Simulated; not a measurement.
## A point defect in Al2O3: an electron-density study

Supercell: a = 6.00 Å, b = 7.94 Å, c = 11.66 Å, α = 92.79°, β = 97.39°, γ = 100.89°.

These are results of an electronic-structure code, DFT PBE, scalar-relativistic, plane waves, PAW, not measurements.

Core electrons are frozen (PAW), so the maps are meaningful between the atoms, not at the nuclei.

### 1. The defect

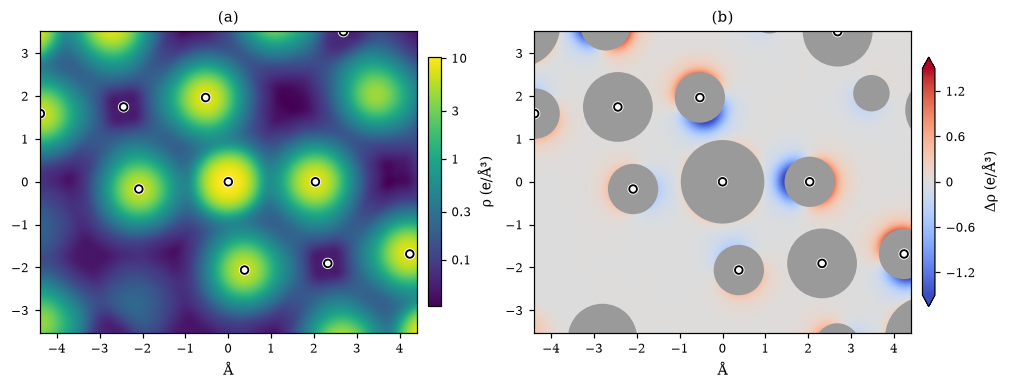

A point defect in Al2O3, in a 60-site supercell (relaxed): (a) valence pseudo-density and (b) its difference from the perfect crystal, on a plane through the defect site (centre) and two of its neighbours; periodic copies of the defect may show near the edges. Circles mark nuclei; grey discs cover the cores in (b).

Host space group R3m; k mesh 2×2×1, Gaussian smearing of 0.05 eV; spin-polarised. The host cell comes from a database of computed structures, not from a measurement. Periodic copies of the defect are only 6.0 Å apart, so its states may overlap. The defect started at one place with small seeded moments; other sites and spin states weren't tried.

Q: Which defect is it: Ti on an aluminium site, an aluminium vacancy or an oxygen vacancy?

A: Ti on an aluminium site: the site holds an atom whose density differs from that of its host twins. Counted by group (filled d shells left out), the cell holds 1 valence electron more than the perfect one.

### 2. Spin

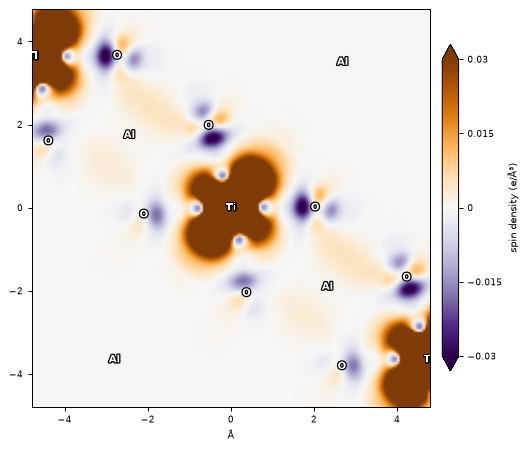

Ti on an aluminium site in Al2O3 (60-site supercell, relaxed). Spin density (up less down): a map on a plane through the defect site (centre) and two of its neighbours; periodic copies of the defect may show near the edges.

Q: How large is the moment, and where does it sit?

A: The supercell carries 1.0 μB.
- The unpaired spin is localised: over 95 % of it stands above the even share that like atoms far from the site hold, and over 95 % lies on the seven atoms within 2.2 Å of the site, out of 60. The largest shares are on the Ti atom at the site (80 %).
- Shares are sums over atomic cells sized by the Bader volumes, so neighbours' cells catch the tails of the central atom's orbitals, and their own moments can be near zero or opposite.

### 3. States near the Fermi level

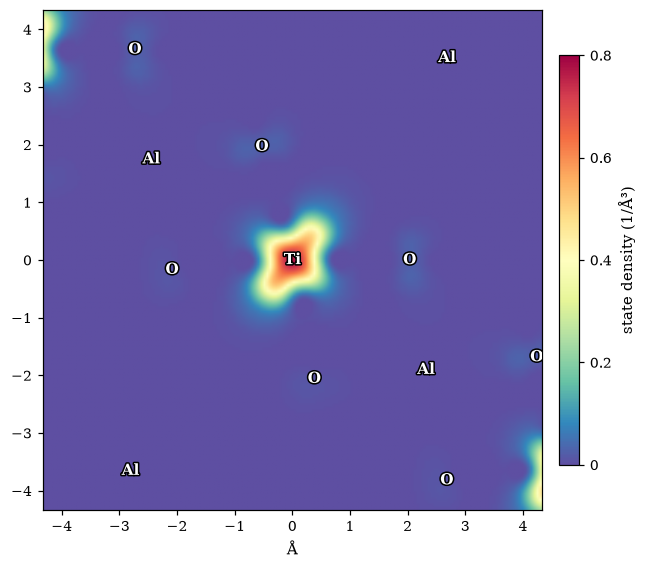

Ti on an aluminium site in Al2O3 (60-site supercell, relaxed). Density of the Kohn–Sham states between −0.12 and +0.18 eV from the Fermi level, scaled to one electron: a map on a plane through the defect site (centre) and two of its neighbours; periodic copies of the defect may show near the edges.

Q: Is this a localised defect state, and where does it sit?

A: The summed density of these states is localised: over 95 % of it stands above the even share that like atoms far from the site hold, and over 95 % lies on the seven atoms within 2.2 Å of the site, out of 60. The largest shares are on the Ti atom at the site (75 %).
- Shares are sums over atomic cells sized by the Bader volumes.
- Projected on a minimal set of atomic orbitals, a measure other than the cells, its character is Ti 3d (90 %) and O 2p (10 %).
- The window holds 2 spin-orbitals, partly filled, all of one spin.
- The perfect supercell's gap on this k mesh is 4.3 eV (semilocal functionals narrow gaps, and a coarse mesh can miss the band edges).

### 4. Another window

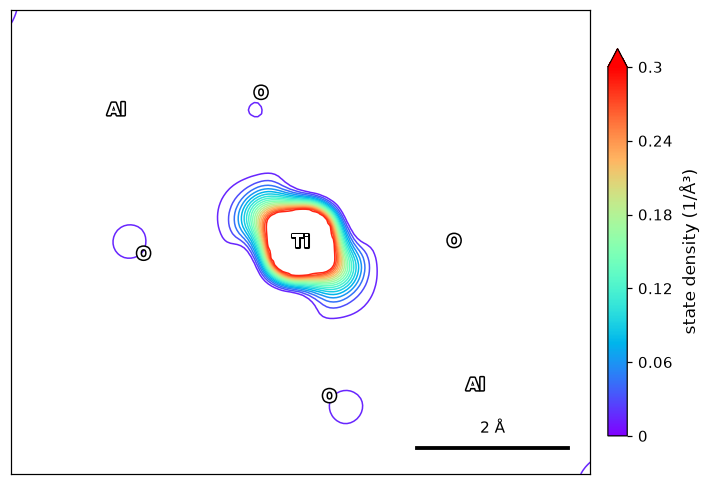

*Ti on an aluminium site in Al2O3 (60-site supercell, relaxed). Density of the Kohn–Sham states between +0.48 and +0.61 eV from the Fermi level, scaled to one electron: a map on a plane through the defect site (centre) and two of its neighbours; periodic copies of the defect may show near the edges.*

Q: Describe this state.

A: The state is localised: over 95 % of it stands above the even share that like atoms far from the site hold, and about 90 % lies on the seven atoms within 2.2 Å of the site, out of 60. The largest shares are on the Ti atom at the site (75 %).
- Shares are sums over atomic cells sized by the Bader volumes.
- Projected on a minimal set of atomic orbitals, a measure other than the cells, its character is Ti 3d (85 %) and O 2p (10 %).
- The window holds 1 spin-orbital, empty, all of one spin.
- The perfect supercell's gap on this k mesh is 4.3 eV (semilocal functionals narrow gaps, and a coarse mesh can miss the band edges).

### 5. Changing the charge

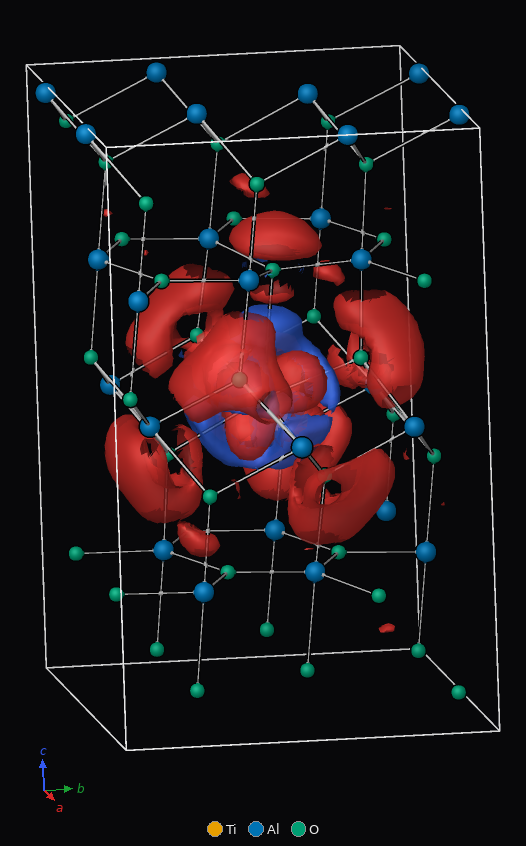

*Ti on an aluminium site in Al2O3 (60-site supercell, charge +1 at the neutral defect's positions). Change of density from the neutral defect, for each electron removed, positive where density is lost: red surfaces at +0.008 and blue ones at −0.008 1/Å³, in the supercell (defect at the centre) seen slightly off an axis (the regions close to the nuclei are left out). Cores are masked to 1.0 Å (Ti), 0.8 Å (Al) and 0.6 Å (O).*

Host space group R3m; k mesh 2×2×1, Gaussian smearing of 0.05 eV; spin-polarised; the charge is compensated by a uniform background, with no correction for the cell's size. The host cell comes from a database of computed structures, not from a measurement. Periodic copies of the defect are only 6.0 Å apart, so its states may overlap. The defect started at one place with small seeded moments; other sites and spin states weren't tried.

Q: Where does the charge come from or go?

A: The map is the change of the whole density, so it holds the host's screening as well as the carrier: about 45 % of it stands above the even share that like atoms far from the site hold, and about 55 % lies on the seven atoms within 2.2 Å of the site, out of 60. The largest shares are on the Ti atom at the site (20 %) and three O atoms 2.0 Å from the site (20 % together).
- Shares are sums over atomic cells sized by the Bader volumes.
- The moment goes from 1.0 to 0.0 μB.
- The moment changes by about one μB, so the electron removed is of one spin; this alone doesn't say whether it belongs to the defect or to a host band.
- The neutral cell has no gap at its Fermi level: its highest electrons sit in a partly filled band, so moments needn't be whole; PBE's narrow gaps, its spreading of carriers and the small cell can add to this.

Run times: 3.7 min (neutral defect), 7.2 s (perfect supercell), 22 s (state densities) and 3.3 min (charged defect), on 4 threads of Arm Neoverse V1, on a shared host.
